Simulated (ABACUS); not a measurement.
Band-structure run of GaSb (part 1 of 2)

The run: band-structure run of GaSb (F-43m, 2 atoms in the cell). Method and program: Kohn-Sham DFT of a periodic cell, LDA, PseudoDojo NC SR 0.4.1 LDA stringent, no spin polarisation (ABACUS 3.10.1).

The structure derives from an entry of the Crystallography Open Database. It belongs to a series of runs on one base structure; here: bands on the converged density.

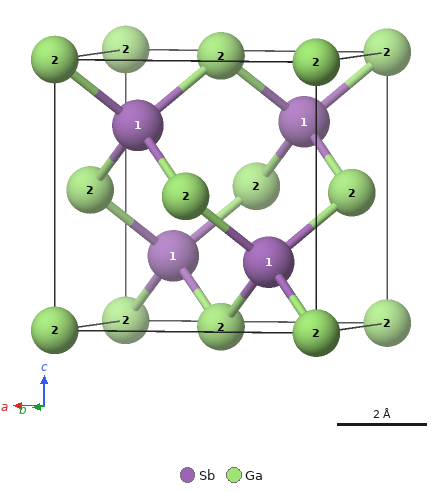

Figure 1. The structure as given in the input (ball-and-stick view of the cell 4 times as large as that of the calculation, set on its symmetry axes, seen at an oblique angle; atoms are numbered from 1 in the order of the input).

## The input
```
INPUT_PARAMETERS
suffix              GaSb
calculation         nscf
basis_type          pw
pseudo_dir          ./
symmetry            -1
dft_functional      pz
ecutwfc             114.0
pseudo_rcut         10
nspin               1
nbands              33
ks_solver           dav
smearing_method     fd
smearing_sigma      0.00367493
scf_thr             1e-08
scf_nmax            100
mixing_type         broyden
mixing_beta         0.7
init_chg            file
pw_diag_thr         1e-07
out_band            1
kpar                4
```

## File STRU
```
ATOMIC_SPECIES
Sb 121.7600 Sb.upf
Ga 69.7230 Ga.upf

LATTICE_CONSTANT
1.8897261246

LATTICE_VECTORS
0.0000000000 3.0590000000 3.0590000000
3.0590000000 0.0000000000 3.0590000000
3.0590000000 3.0590000000 0.0000000000

ATOMIC_POSITIONS
Direct

Sb
0.0
1
0.2500000000 0.2500000000 0.2500000000 1 1 1

Ga
0.0
1
0.0000000000 0.0000000000 0.0000000000 1 1 1
```

## File KPT
```
K_POINTS
12
Line
0.00000000 0.00000000 0.00000000 10 // G
0.50000000 0.00000000 0.50000000 10 // X
0.50000000 0.25000000 0.75000000 10 // W
0.37500000 0.37500000 0.75000000 10 // K
0.00000000 0.00000000 0.00000000 10 // G
0.50000000 0.50000000 0.50000000 10 // L
0.62500000 0.25000000 0.62500000 10 // U
0.50000000 0.25000000 0.75000000 10 // W
0.50000000 0.50000000 0.50000000 10 // L
0.37500000 0.37500000 0.75000000 1 // K
0.62500000 0.25000000 0.62500000 10 // U
0.50000000 0.00000000 0.50000000 1 // X
```

Run as:
```bash
OMP_NUM_THREADS=1 mpirun -np 4 abacus > log
```

## Output
```
ABACUS v3.10.1

               Atomic-orbital Based Ab-initio Computation at UStc

 ------------------------------------------------------------------------------------

 READING GENERAL INFORMATION
                           global_out_dir = OUT.GaSb/
                           global_in_card = INPUT
                               pseudo_dir = ./
                              orbital_dir =
                                    DSIZE = 4
                                    GSIZE = 1

 READING UNITCELL INFORMATION
                                    ntype = 2
                  lattice constant (Bohr) = 1.88973
              lattice constant (Angstrom) = 1

 READING ATOM TYPE 1
                               atom label = Sb
                      L=0, number of zeta = 1
                      L=1, number of zeta = 1
                      L=2, number of zeta = 1
             number of atom for this type = 1

 READING ATOM TYPE 2
                               atom label = Ga
                      L=0, number of zeta = 1
                      L=1, number of zeta = 1
                      L=2, number of zeta = 1
             number of atom for this type = 1

                        TOTAL ATOM NUMBER = 2
DIRECT COORDINATES
    atom                   x                   y                   z     mag                  vx                  vy                  vz
taud_Sb1            0.2500000000        0.2500000000        0.2500000000  0.0000        0.0000000000        0.0000000000        0.0000000000
taud_Ga1            0.0000000000        0.0000000000        0.0000000000  0.0000        0.0000000000        0.0000000000        0.0000000000

                          Volume (Bohr^3) = 386.336
                             Volume (A^3) = 57.249

 Lattice vectors: (Cartesian coordinate: in unit of a_0)
                   +0              +3.059              +3.059
               +3.059                  +0              +3.059
               +3.059              +3.059                  +0
 Reciprocal vectors: (Cartesian coordinate: in unit of 2 pi/a_0)
            -0.163452           +0.163452           +0.163452
            +0.163452           -0.163452           +0.163452
            +0.163452           +0.163452           -0.163452
 The esolver type has been set to : ksdft_pw

                PAO radial cut off (Bohr) = 10

 Read in pseudopotential file is Sb.upf
                     pseudopotential type = NC
          exchange-correlation functional = SLAPWNOGXNOGC
                 nonlocal core correction = 1
                        valence electrons = 23
                                     lmax = 2
                           number of zeta = 5
                     number of projectors = 6
                           L of projector = 0
                           L of projector = 0
                           L of projector = 1
                           L of projector = 1
                           L of projector = 2
                           L of projector = 2
 XC functional updated to : pz
          exchange-correlation functional = PZ
                PAO radial cut off (Bohr) = 10

 Read in pseudopotential file is Ga.upf
                     pseudopotential type = NC
          exchange-correlation functional = SLAPWNOGXNOGC
                 nonlocal core correction = 1
                        valence electrons = 21
                                     lmax = 2
                           number of zeta = 5
                     number of projectors = 6
                           L of projector = 0
                           L of projector = 0
                           L of projector = 1
                           L of projector = 1
                           L of projector = 2
                           L of projector = 2
 XC functional updated to : pz
          exchange-correlation functional = PZ
     initial pseudo atomic orbital number = 26

 SETUP THE ELECTRONS NUMBER
            electron number of element Sb = 23
      total electron number of element Sb = 23
            electron number of element Ga = 21
      total electron number of element Ga = 21
            AUTOSET number of electrons:  = 44
                           occupied bands = 22
                                   NBANDS = 33
                                   NLOCAL = 18

%%%%%%%%%%%%%%%%%%%%%%%%%%%%%%%%%%%%%%%%%%%%%%%%%%%%%%%%%%%%%%%%%%%%%%%%%%%%%%%%%%%%%%%%%%%%%%%%%%%%%%%%%%
 Warning: the number of valence electrons in pseudopotential > 5 for Sb: [Kr] 4d10 5s2 5p3
 Warning: the number of valence electrons in pseudopotential > 3 for Ga: [Ar] 3d10 4s2 4p1
 Pseudopotentials with additional electrons can yield (more) accurate outcomes, but may be less efficient.
 If you're confident that your chosen pseudopotential is appropriate, you can safely ignore this warning.
%%%%%%%%%%%%%%%%%%%%%%%%%%%%%%%%%%%%%%%%%%%%%%%%%%%%%%%%%%%%%%%%%%%%%%%%%%%%%%%%%%%%%%%%%%%%%%%%%%%%%%%%%%

 SETUP THE PLANE WAVE BASIS
 energy cutoff for charge/potential (unit:Ry) = 456
            fft grid for charge/potential = [ 60, 60, 60 ]
                        fft grid division = [ 1, 1, 1 ]
        big fft grid for charge/potential = [ 60, 60, 60 ]
                                     nbxx = 216000
                                     nrxx = 216000

 SETUP PLANE WAVES FOR CHARGE/POTENTIAL
                    number of plane waves = 63375
                         number of sticks = 2095

 PARALLEL PW FOR CHARGE/POTENTIAL
     PROC   COLUMNS(POT)             PW
        1           2095          63375
 --------------- sum -------------------
        1           2095          63375
                            number of |g| = 516
                                  max |g| = 41.1436
                                  min |g| = 0

----------- Double Check Mixing Parameters Begin ------------
mixing_type: broyden
mixing_beta: 0.7
mixing_gg0: 1
mixing_gg0_min: 0.1
mixing_ndim: 8
----------- Double Check Mixing Parameters End ------------

 SETUP K-POINTS
                                    nspin = 1
                                   nkstot = 102
K-POINTS DIRECT COORDINATES
 KPOINTS    DIRECT_X    DIRECT_Y    DIRECT_Z  WEIGHT
       1  0.00000000  0.00000000  0.00000000  1.0000
       2  0.05000000  0.00000000  0.05000000  1.0000
       3  0.10000000  0.00000000  0.10000000  1.0000
       4  0.15000000  0.00000000  0.15000000  1.0000
       5  0.20000000  0.00000000  0.20000000  1.0000
       6  0.25000000  0.00000000  0.25000000  1.0000
       7  0.30000000  0.00000000  0.30000000  1.0000
       8  0.35000000  0.00000000  0.35000000  1.0000
       9  0.40000000  0.00000000  0.40000000  1.0000
      10  0.45000000  0.00000000  0.45000000  1.0000
      11  0.50000000  0.00000000  0.50000000  1.0000
      12  0.50000000  0.02500000  0.52500000  1.0000
      13  0.50000000  0.05000000  0.55000000  1.0000
      14  0.50000000  0.07500000  0.57500000  1.0000
      15  0.50000000  0.10000000  0.60000000  1.0000
      16  0.50000000  0.12500000  0.62500000  1.0000
      17  0.50000000  0.15000000  0.65000000  1.0000
      18  0.50000000  0.17500000  0.67500000  1.0000
      19  0.50000000  0.20000000  0.70000000  1.0000
      20  0.50000000  0.22500000  0.72500000  1.0000
      21  0.50000000  0.25000000  0.75000000  1.0000
      22  0.48750000  0.26250000  0.75000000  1.0000
      23  0.47500000  0.27500000  0.75000000  1.0000
      24  0.46250000  0.28750000  0.75000000  1.0000
      25  0.45000000  0.30000000  0.75000000  1.0000
      26  0.43750000  0.31250000  0.75000000  1.0000
      27  0.42500000  0.32500000  0.75000000  1.0000
      28  0.41250000  0.33750000  0.75000000  1.0000
      29  0.40000000  0.35000000  0.75000000  1.0000
      30  0.38750000  0.36250000  0.75000000  1.0000
[... 72 further k points ...]

           k-point number in this process = 26
       minimum distributed K point number = 25

[... K-POINTS CARTESIAN COORDINATES: 26 rows ...]

[... K-POINTS DIRECT COORDINATES: 26 rows ...]

 SETUP PLANE WAVES FOR WAVE FUNCTIONS
     energy cutoff for wavefunc (unit:Ry) = 114
              fft grid for wave functions = [ 60, 60, 60 ]
                    number of plane waves = 9377
                         number of sticks = 583

 PARALLEL PW FOR WAVE FUNCTIONS
     PROC   COLUMNS(POT)             PW
        1            583           9377
 --------------- sum -------------------
        1            583           9377

 SETUP NONLOCAL PSEUDOPOTENTIALS IN PLANE WAVE BASIS
 Sb non-local projectors:
 projector 1 L=0
 projector 2 L=0
 projector 3 L=1
 projector 4 L=1
 projector 5 L=2
 projector 6 L=2
 Ga non-local projectors:
 projector 1 L=0
 projector 2 L=0
 projector 3 L=1
 projector 4 L=1
 projector 5 L=2
 projector 6 L=2
      TOTAL NUMBER OF NONLOCAL PROJECTORS = 36

 Init Non-Local PseudoPotential table :
 Init Non-Local-Pseudopotential done.

                                     npwx = 7968

 Make real space PAO into reciprocal space.
       max mesh points in Pseudopotential = 1001
     dq(describe PAO in reciprocal space) = 0.01
                                    max q = 1286

 number of pseudo atomic orbitals for Sb is 5
WARNING: norm of atomic wavefunction # 5 of atomic type Sb is 0.999923, renormalized

 number of pseudo atomic orbitals for Ga is 5
WARNING: norm of atomic wavefunction # 4 of atomic type Ga is 0.999997, renormalized
WARNING: norm of atomic wavefunction # 5 of atomic type Ga is 0.998973, renormalized

 -------------------------------------------
 NONSELF-CONSISTENT
 -------------------------------------------
                                 init_chg = file
 try to read charge from file
 Read in the charge density: OUT.GaSb//GaSb-CHARGE-DENSITY.restart

 PW ALGORITHM --------------- ION=   1  ELEC=   1--------------------------------

 k(1/102) Iter steps (avg)=9 threshold=1e-07

 k(2/102) Iter steps (avg)=9 threshold=1e-07

 k(3/102) Iter steps (avg)=10 threshold=1e-07

 k(4/102) Iter steps (avg)=11 threshold=1e-07

 k(5/102) Iter steps (avg)=15 threshold=1e-07
 k(6/102) Iter steps (avg)=12 threshold=1e-07

 k(7/102) Iter steps (avg)=11 threshold=1e-07
 k(8/102) Iter steps (avg)=12 threshold=1e-07
 k(9/102) Iter steps (avg)=13 threshold=1e-07
 k(10/102) Iter steps (avg)=14 threshold=1e-07
 k(11/102) Iter steps (avg)=17 threshold=1e-07
 k(12/102) Iter steps (avg)=17 threshold=1e-07
 k(13/102) Iter steps (avg)=17 threshold=1e-07
 k(14/102) Iter steps (avg)=15 threshold=1e-07

 k(15/102) Iter steps (avg)=15 threshold=1e-07
 k(16/102) Iter steps (avg)=13 threshold=1e-07
 k(17/102) Iter steps (avg)=13 threshold=1e-07
 k(18/102) Iter steps (avg)=14 threshold=1e-07
 k(19/102) Iter steps (avg)=13 threshold=1e-07
 k(20/102) Iter steps (avg)=14 threshold=1e-07
```
